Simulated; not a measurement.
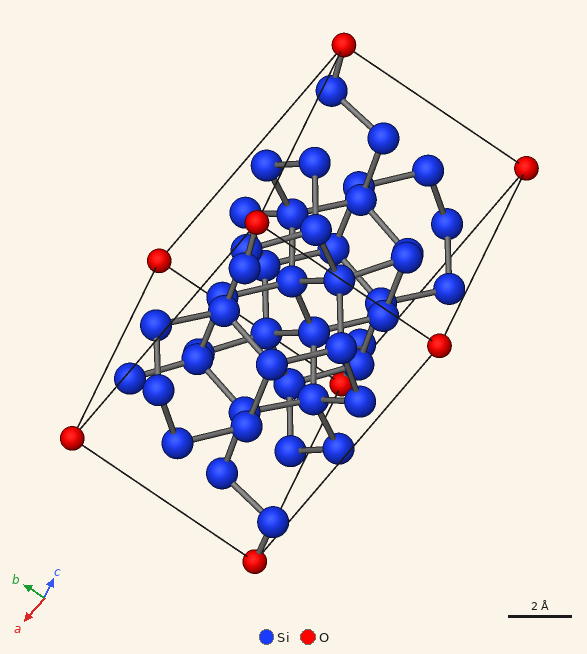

Crystal structure, ball-and-stick style, seen from a general direction. Atoms at the boundary of the simulation cell (the box) are drawn once for each face, edge or corner they touch.

Si32O, a = 9.22 Å, b = 9.22 Å, c = 9.99 Å, α = 116.09°, β = 116.09°, γ = 92.69°.

Theory: DFT PBE, scalar-relativistic, plane waves, PAW. Numerical settings: a basis cut at 420 eV, the zone sampled with 2×2×2 points, Gaussian smearing of 0.02 eV, no spin polarisation.

**Predict the gap.**

A semiconductor at this level, with a gap of 0.90 eV on the k-mesh (the true edges may lie between mesh points, so the gap can be somewhat smaller).

The model was built from a structure listed in the Materials Project, repeated into a supercell with a point defect put in. Later steps of the study changed the cell or its atoms. The atoms were relaxed in a fixed cell with DFT PBE, scalar-relativistic, plane waves, PAW.

A run of the PBE relaxation behind this (33 atoms in its input) needed 87 s (wall time) on 4 threads of Intel Xeon Platinum 8488C (Sapphire Rapids), with a peak memory of 1.6 GiB. The host was shared, so the time is rough. The program was a development build.
